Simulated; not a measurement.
# ZnPt (P4/mmm): notebook

One crystal, ZnPt, is run at these levels: PBE; tasks: single point.

All numbers are computed with an electronic-structure code; they aren't measurements. Logs are shortened: lines on timing, memory, paths and dates and some standing lists are left out, and cuts for length are marked.

### Step 1. Starting point

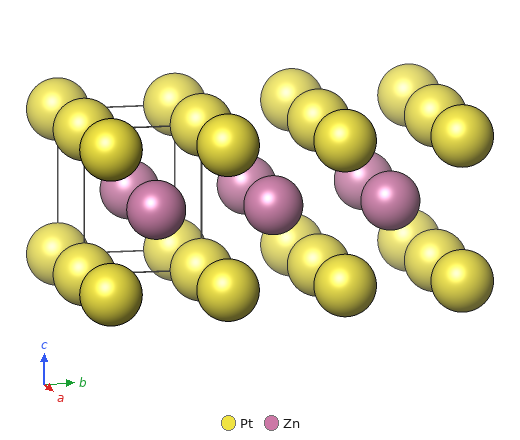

The structure, seen slightly off an axis (platinum yellow, zinc pink).

### Step 2. Single point, PBE, 13.53 Å³/atom (volume scaled by 0.94)

input.yaml reads:

```yaml
crystal:
  lattice:
    - [2.8055346154, 0.0, 0.0]
    - [0.0, 2.8055346154, 0.0]
    - [0.0, 0.0, 3.4383472416]
  atoms:
    - { symbol: Pt, position: [0.0, 0.0, 0.0] }
    - { symbol: Zn, position: [0.5, 0.5, 0.5] }
kpoints:
  mp_grid: { grid: [9, 9, 8] }
scf:
  occupations: { method: fermi_dirac, width: 0.05 }
hamiltonian:
  xc: pbe
  pseudopotentials: { kind: all_electron, lapw: { basis_error: 0.0005 } }
output:
  forces: true
  stress: true
  eigenvalues: true
```

Potentials or basis: all-electron LAPW, scalar-relativistic.

Command:

```sh
dft run input.yaml --threads 1 --pin off --max-ram 3072MiB --backend cpu --events-out ev --progress --plain --runs-dir out
```

What it wrote:

```text
Warning: RAYON_NUM_THREADS=1 ignored (pool sized by the plan → 1); use --threads N
LAPW: plane waves up to 9.069 Å⁻¹, error target 5.0e-4 eV per atom; small_component_spin mean_spin; Zn in spheres of 1.282 Å, 20 of its electrons in bands, Dirac shells []; Pt in spheres of 1.343 Å, 42 of its electrons in bands, Dirac shells [] (how accurate: hamiltonian.pseudopotentials.lapw.basis_error, Limitations)
Engine: dft, x86_64-unknown-linux-gnu
Pseudopotentials: kind: all_electron
Pseudopotential: Pt, LAPW, valence charge 42, lapw/all_electron/scalar/gaussian/Pt, Koelling and Harmon's equation, gaussian nucleus
Pseudopotential: Zn, LAPW, valence charge 20, lapw/all_electron/scalar/gaussian/Zn, Koelling and Harmon's equation, gaussian nucleus
Functional definition: PBE
  parameter kappa = 0.804
  parameter beta = 0.06672455060314922
  exchange = pbe_x(kappa = kappa, mu = beta*pi^2/3)
  correlation = pbe_c(beta = beta)
Crystal: 2 atoms, lattice volume = 27.063 Å³
Basis set: ecut = 313.3517565307102 eV, 345 PW (Γ), exchange–correlation at level 2
Bands: 38, of which v1, the nominal top of the filled ones, is band 31 counted from 1 (30 counted from 0)
Symmetry: 16 space group operations
Space group: P4/mmm (ITA 123), of the structure as read, at distance tolerance 3.0e-5 Å
k-points: 75 of 648
Non-local potential: Pt, projectors of the file, none
Non-local potential: Zn, projectors of the file, none
Initial density: superposition of atomic densities (chi_scale 0.1, normalization cell, long waves kept (reshape's long-wave potential 0.00 eV rms))
Initial wavefunctions: plane waves of lowest kinetic energy (no species holds an atomic orbital)
Functional: x = pbe(κ = 0.804, μ = 0.2195149727645171), c = pbe(β = 0.06672455060314922)
iter 1 solved again at ethr=1.69e-4 eV; its pass at ethr=1.00e-1 eV (dr2=1.05e-1 eV) is discarded
SCF iter   1: F=—  HF=-549831.715074 eV  |F-HF|=—  |Δ(HF+E_count)|=         —  Δρ=2.76e-2  dr2=1.05e-1  ethr=1.69e-4  ⟨swp⟩=3.0  Hψ=18264  notcnv=0
preconditioner: auto → Kerker (q_TF=auto, 3.133 Å⁻¹)  [metal: Δε(μ)=0.033 eV  Ē_g=15.264 eV  σ=0.050 eV  W_gap=0.16  n_scr=14 (ndim 8)  ℏωp=33.5 eV  f_vac=0.000  D(μ)=0.75/eV (n_scr^D=2)]
SCF iter   2: F=—  HF=-549831.448216 eV  |F-HF|=—  |Δ(HF+E_count)|=   2.67e-1  Δρ=1.20e-2  dr2=6.39e-2  ethr=1.69e-4  ⟨swp⟩=2.2  Hψ=8698  notcnv=0
SCF iter   3: F=—  HF=-549831.379870 eV  |F-HF|=—  |Δ(HF+E_count)|=   6.83e-2  Δρ=1.10e-2  dr2=4.17e-2  ethr=1.03e-4  ⟨swp⟩=2.0  Hψ=8245  notcnv=0
SCF iter   4: F=—  HF=-549831.370284 eV  |F-HF|=—  |Δ(HF+E_count)|=         —  Δρ=5.58e-3  dr2=8.94e-3  ethr=6.73e-5  ⟨swp⟩=2.0  Hψ=8419  notcnv=0
the basis was enlarged: its passes take 443.0 KiB over the memory plan, 1 of 1 planned eigensolver slots
SCF iter   5: F=—  HF=-549831.364919 eV  |F-HF|=—  |Δ(HF+E_count)|=   5.37e-3  Δρ=4.12e-3  dr2=7.97e-3  ethr=1.44e-5  ⟨swp⟩=2.0  Hψ=8171  notcnv=0
SCF iter   6: F=—  HF=-549831.364290 eV  |F-HF|=—  |Δ(HF+E_count)|=   6.30e-4  Δρ=1.51e-3  dr2=1.03e-3  ethr=1.29e-5  ⟨swp⟩=2.0  Hψ=7869  notcnv=0
iter 7 solved again at ethr=9.79e-8 eV; its pass at ethr=1.66e-6 eV (dr2=6.07e-5 eV) is discarded
SCF iter   7: F=—  HF=-549831.363853 eV  |F-HF|=—  |Δ(HF+E_count)|=   4.36e-4  Δρ=4.64e-4  dr2=6.07e-5  ethr=9.79e-8  ⟨swp⟩=2.0  Hψ=13960  notcnv=0
SCF iter   8: F=—  HF=-549831.363853 eV  |F-HF|=—  |Δ(HF+E_count)|=   3.44e-7  Δρ=1.68e-4  dr2=8.95e-6  ethr=9.79e-8  ⟨swp⟩=2.0  Hψ=8171  notcnv=0
SCF iter   9: F=—  HF=-549831.363852 eV  |F-HF|=—  |Δ(HF+E_count)|=   1.17e-6  Δρ=5.82e-5  dr2=1.23e-6  ethr=1.44e-8  ⟨swp⟩=2.0  Hψ=8171  notcnv=0
SCF iter  10: F=—  HF=-549831.363852 eV  |F-HF|=—  |Δ(HF+E_count)|=   2.06e-8  Δρ=2.14e-5  dr2=1.24e-7  ethr=1.98e-9  ⟨swp⟩=2.0  Hψ=8171  notcnv=0
SCF iter  11: F=-549831.363852 eV  HF=-549831.363852 eV  |F-HF|=8.85e-9  |Δ(HF+E_count)|=   1.80e-8  Δρ=5.58e-6  dr2=7.49e-9  ethr=2.00e-10  ⟨swp⟩=2.0  Hψ=8171  notcnv=0
SCF 1 converged in 11 iterations: F = -549831.363852 eV  dr2 = 7.49e-9
SCF converged after 11 iterations
Free energy (F): -549831.363852 eV
Harris-Foulkes:  -549831.363852 eV  (|F-HF|=8.85e-9)
Internal energy: -549831.360113 eV  (E = F + TS)
E sigma→0 (E₀):  -549831.361982 eV
Entropy (-TS):   -0.003739 eV (-1.869 meV/atom)
Fermi energy:    24.138154 eV
--- Per-component energies (eV) ---
  E_band       = -3838.176965
  E_kinetic    = 618669.627468
  E_xc         = -11647.115624
  E_electrostatic = -1156853.871957  (all electrons and nuclei)
  E_smearing   = -0.003739  (= −TS)
  E_closure    = 0.000000  (closes the sum)
  E_atoms      = -549823.132737  (free atoms, spherical and without spin; not in F)
  Σ components = -549831.363852   (vs F -549831.363852, Δ=0.00e0)
  Basis errors (estimates in eV, not in F): energy 1.3e-4 per atom: plane waves 1.1e-4 (5.5e-5 summed), levels above the bands 1.6e-151, relativity 1.5e-8, radial functions 2.1e-5, core shells 2.8e-7; eigenvalues (radial functions only) 5.9e-6; not estimated: angular momenta, meshes, grids; target (lapw.basis_error) 5.0e-4; muffin-tin radii Zn 1.282 Å, Pt 1.343 Å
--- Forces (eV/Å), atoms counted from 1 ---
  atom   1  Pt    -0.00000000     0.00000000     0.00000000
  atom   2  Zn     0.00000000     0.00000000     0.00000000
  max |Σ_I F_I| component: 1.18e-30 eV/Å
--- Stress (GPa, compression-positive) ---
       16.858850       0.000000       0.000000
        0.000000      16.858850       0.000000
        0.000000       0.000000      14.912026
  P = ⅓ Tr σ = 16.2099 GPa (162.099 kbar)
--- Band table (eV; the first three rows and the last of 75) ---
  k-point 0: bands = ["-279.0700", "-279.0672", "-279.0632", "-279.0632", "-279.0143", "-101.9413", "-74.3028", "-56.1090", "-56.1090", "-56.0874", "-42.8122", "-42.8076", "-42.8076", "-42.8046", "-42.7748", "-42.7707", "-42.7707", "-28.5580", "-28.4529", "-28.4529", "13.1391", "16.0280", "16.1201", "17.0020", "17.0020", "17.2778", "19.2004", "19.8931", "22.5301", "22.5301", "23.1357", "26.5253", "32.6959", "32.6959", "33.6723", "39.6393", "40.3036", "41.4812"]
  k-point 1: bands = ["-279.0700", "-279.0672", "-279.0632", "-279.0632", "-279.0143", "-101.9413", "-74.3027", "-56.1090", "-56.1090", "-56.0875", "-42.8122", "-42.8076", "-42.8076", "-42.8046", "-42.7748", "-42.7707", "-42.7707", "-28.5613", "-28.4527", "-28.4527", "13.3803", "16.0923", "16.1702", "17.0205", "17.0205", "17.2859", "19.1422", "19.8045", "22.3634", "22.3634", "23.1231", "25.4692", "33.1727", "33.1727", "35.1199", "38.6910", "40.1434", "42.7086"]
  k-point 2: bands = ["-279.0700", "-279.0672", "-279.0632", "-279.0632", "-279.0143", "-101.9413", "-74.3026", "-56.1090", "-56.1090", "-56.0876", "-42.8122", "-42.8076", "-42.8076", "-42.8047", "-42.7748", "-42.7707", "-42.7707", "-28.5693", "-28.4524", "-28.4524", "14.0767", "16.2476", "16.3003", "17.0680", "17.0680", "17.3054", "18.9923", "19.4527", "21.9879", "21.9879", "23.0924", "23.6711", "34.4734", "34.4734", "37.5579", "38.0091", "39.7818", "42.9751"]
  k-point 74: bands = ["-279.0700", "-279.0672", "-279.0632", "-279.0632", "-279.0143", "-101.9402", "-74.2840", "-56.1180", "-56.1180", "-56.0864", "-42.8111", "-42.8092", "-42.8092", "-42.8040", "-42.7752", "-42.7704", "-42.7704", "-28.6485", "-28.6483", "-28.5373", "16.5131", "16.6811", "16.7166", "17.3512", "17.4850", "18.0655", "18.4823", "18.7368", "22.7105", "24.0183", "27.1935", "28.0446", "28.8702", "29.9006", "31.5196", "32.5742", "32.6441", "35.0527"]
```

Wall time 17 s (1 thread of Intel Xeon 6975P-C (Granite Rapids), shared host); peak memory 0.5 GiB.

Results:

```yaml
Free_energy: -549831.3639 eV
Pressure: 16.2 GPa
Band_gap_on_the_k_mesh: none (metal or under the smearing width)
```

### Step 3. Single point, PBE, 13.82 Å³/atom (volume scaled by 0.96)

input.yaml: that of step 2 with these lines changed.

```diff
@@ -2,5 +2,5 @@
   lattice:
-    - [2.8055346154, 0.0, 0.0]
-    - [0.0, 2.8055346154, 0.0]
-    - [0.0, 0.0, 3.4383472416]
+    - [2.8252925524, 0.0, 0.0]
+    - [0.0, 2.8252925524, 0.0]
+    - [0.0, 0.0, 3.4625617524]
   atoms:
```

Potentials or basis: all-electron LAPW, scalar-relativistic.

Command:

```sh
dft run input.yaml --threads 1 --pin off --max-ram 3072MiB --backend cpu --events-out ev --progress --plain --runs-dir out
```

Run time: 16 s. Hardware: 1 thread of Intel Xeon 6975P-C (Granite Rapids), shared host; peak memory 0.5 GiB.

The run converged. Its results:

| Item | Value |
| --- | --- |
| Free energy | -549831.4127 eV |
| Pressure | 11.1 GPa |
| Band gap on the k mesh | none (metal or under the smearing width) |

### Step 4. Single point, PBE, 14.11 Å³/atom (volume scaled by 0.98)

input.yaml: that of step 3 with these lines changed.

```diff
@@ -2,5 +2,5 @@
   lattice:
-    - [2.8252925524, 0.0, 0.0]
-    - [0.0, 2.8252925524, 0.0]
-    - [0.0, 0.0, 3.4625617524]
+    - [2.8447779443, 0.0, 0.0]
+    - [0.0, 2.8447779443, 0.0]
+    - [0.0, 0.0, 3.4864422432]
   atoms:
```

Command:

```sh
dft run input.yaml --threads 1 --pin off --max-ram 3072MiB --backend cpu --events-out ev --progress --plain --runs-dir out
```

It took 13 s on 1 thread of Intel Xeon 6975P-C (Granite Rapids), shared host; peak memory 0.49 GiB.

It converged, with:

```yaml
Free_energy: -549831.4443 eV
Pressure: 6.6 GPa
Band_gap_on_the_k_mesh: none (metal or under the smearing width)
```

### Step 5. Single point, PBE, 14.40 Å³/atom

input.yaml: that of step 4 with these lines changed.

```diff
@@ -2,5 +2,5 @@
   lattice:
-    - [2.8447779443, 0.0, 0.0]
-    - [0.0, 2.8447779443, 0.0]
-    - [0.0, 0.0, 3.4864422432]
+    - [2.864, 0.0, 0.0]
+    - [0.0, 2.864, 0.0]
+    - [0.0, 0.0, 3.51]
   atoms:
```

Command:

```sh
dft run input.yaml --threads 1 --pin off --max-ram 3072MiB --backend cpu --events-out ev --progress --plain --runs-dir out
```

It took 14 s on 1 thread of Intel Xeon 6975P-C (Granite Rapids), shared host; peak memory 0.49 GiB.

It converged, with:

| Item | Value |
| --- | --- |
| Free energy | -549831.4606 eV |
| Pressure | 2.6 GPa |
| Band gap on the k mesh | none (metal or under the smearing width) |

### Step 6. Single point, PBE, 14.68 Å³/atom (volume scaled by 1.02)

input.yaml: that of step 5 with these lines changed.

```diff
@@ -2,5 +2,5 @@
   lattice:
-    - [2.864, 0.0, 0.0]
-    - [0.0, 2.864, 0.0]
-    - [0.0, 0.0, 3.51]
+    - [2.8829674402, 0.0, 0.0]
+    - [0.0, 2.8829674402, 0.0]
+    - [0.0, 0.0, 3.5332457106]
   atoms:
```

Potentials or basis: all-electron LAPW, scalar-relativistic.

Command:

```sh
dft run input.yaml --threads 1 --pin off --max-ram 3072MiB --backend cpu --events-out ev --progress --plain --runs-dir out
```

It took 16 s on 1 thread of Intel Xeon 6975P-C (Granite Rapids), shared host; peak memory 0.5 GiB.

The run converged. Its results:

```yaml
Free_energy: -549831.4634 eV
Pressure: -1.0 GPa
Band_gap_on_the_k_mesh: none (metal or under the smearing width)
```

### Step 7. Single point, PBE, 14.97 Å³/atom (volume scaled by 1.04)

input.yaml: that of step 6 with these lines changed.

```diff
@@ -2,5 +2,5 @@
   lattice:
-    - [2.8829674402, 0.0, 0.0]
-    - [0.0, 2.8829674402, 0.0]
-    - [0.0, 0.0, 3.5332457106]
+    - [2.9016885325, 0.0, 0.0]
+    - [0.0, 2.9016885325, 0.0]
+    - [0.0, 0.0, 3.5561895074]
   atoms:
```

Command:

```sh
dft run input.yaml --threads 1 --pin off --max-ram 3072MiB --backend cpu --events-out ev --progress --plain --runs-dir out
```

Run time: 17 s. Hardware: 1 thread of Intel Xeon 6975P-C (Granite Rapids), shared host; peak memory 0.49 GiB.

The run converged. Its results:

```yaml
Free_energy: -549831.4541 eV
Pressure: -4.1 GPa
Band_gap_on_the_k_mesh: none (metal or under the smearing width)
```

### Step 8. Single point, PBE, 15.26 Å³/atom (volume scaled by 1.06)

input.yaml: that of step 7 with these lines changed.

```diff
@@ -2,5 +2,5 @@
   lattice:
-    - [2.9016885325, 0.0, 0.0]
-    - [0.0, 2.9016885325, 0.0]
-    - [0.0, 0.0, 3.5561895074]
+    - [2.9201711234, 0.0, 0.0]
+    - [0.0, 2.9201711234, 0.0]
+    - [0.0, 0.0, 3.5788410067]
   atoms:
```

Command:

```sh
dft run input.yaml --threads 1 --pin off --max-ram 3072MiB --backend cpu --events-out ev --progress --plain --runs-dir out
```

Wall time 21 s (1 thread of Intel Xeon 6975P-C (Granite Rapids), shared host); peak memory 0.49 GiB.

It converged, with:

| Item | Value |
| --- | --- |
| Free energy | -549831.4343 eV |
| Pressure | -6.9 GPa |
| Band gap on the k mesh | none (metal or under the smearing width) |
